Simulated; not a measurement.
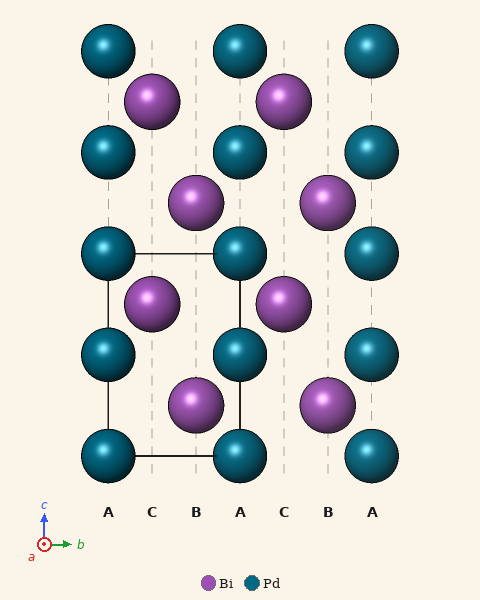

The picture looks along a close-packed row of the hexagonal mesh; c points upwards. The dashed lines mark the three columns A (0, 0), B (1/3, 2/3) and C (2/3, 1/3). The sequence starts with the first layer at or above the cell's origin.

BiPd (space group P6_3/mmc, No. 194): the input geometry of an electronic-structure calculation (not necessarily at equilibrium).

Q: Read off the stacking sequence over one period.

A: Pd(A) – Bi(B) – Pd(A) – Bi(C) (four layers in 5.70 Å).

Cost: the run behind this (4 atoms in its input) took 3.1 min of wall time on one thread (processor not recorded). The program was a development build.
